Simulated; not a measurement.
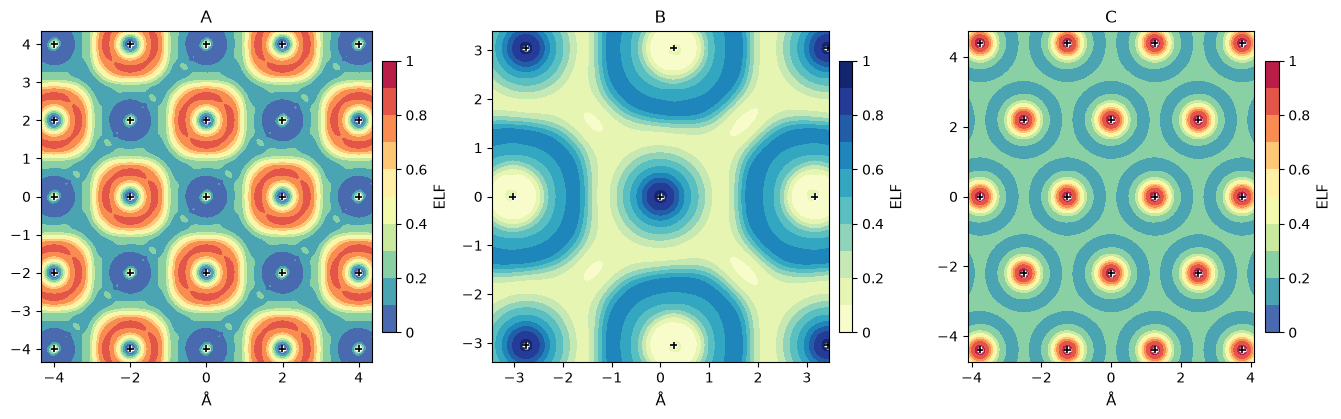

The ELF of 3 systems, each on a plane through atoms (crosses mark nuclei in the plane).

The calculation used DFT, PBE, PAW with the program's default frozen-core files, scalar-relativistic.

System 1: GaN, the (010) plane of the conventional cell. Space group Fm-3m; computed pressure about 64 GPa in this cell.

```
Ga N
1.0
     3.99824    0.00000    0.00000
     0.00000    3.99824    0.00000
     0.00000    0.00000    3.99824
Ga N
4 4
Direct
  0.50000 0.00000 0.00000
  0.00000 0.50000 0.00000
  0.00000 0.00000 0.50000
  0.50000 0.50000 0.50000
  0.00000 0.00000 0.00000
  0.50000 0.50000 0.00000
  0.50000 0.00000 0.50000
  0.00000 0.50000 0.50000
```

System 2: Cu, the (101̄) plane of the conventional cell. Space group I4/mmm; changed on purpose from its base cell (equal xx and yy strain of -2 %, PAW files); computed pressure about 8 GPa in this cell; computed without spin polarisation.

```
Cu
1.0
     1.77135   -1.77135    0.00000
     1.77135    1.77135    0.00000
     0.00000    0.00000    3.61500
Cu
2
Direct
  0.00000 0.00000 0.00000
  0.50000 0.50000 0.50000
```

System 3: CdTe, the (100) plane of the conventional cell. Space group Cmcm; a cell that goes back to a database of computed crystals (as listed there, or changed since), not necessarily the ambient phase.

### Which map belongs to which system?

Panel A is system 1, GaN: the plane holds Ga and N. Ga–N (2.00 Å): the ELF peaks at about 0.80 in the valence shell of N, 0.6 Å from its nucleus, and is about 0.35 at the midpoint. Panel B is system 3, CdTe: the plane holds Cd and Te. Cd–Te (3.03 Å): the ELF peaks at about 0.65 in the valence shell of Te, 1.2 Å from its nucleus, and drops to about 0.15 between the two atoms. Panel C is system 2, Cu: the plane holds Cu. Cu–Cu (2.51 Å): the ELF is about 0.20 at the midpoint (no localised pair shows between them).

Cost: 3 timed runs behind this took 4.6 to 71 s of wall time each, on one thread of various Arm Neoverse and Intel Xeon processors. Launch command of the longest: `dft run input.yaml --threads 1 --pin off --max-ram 4096MiB --backend cpu --events-out ev --progress --plain --runs-dir out`. The hosts were shared with other jobs. The program was a development build.
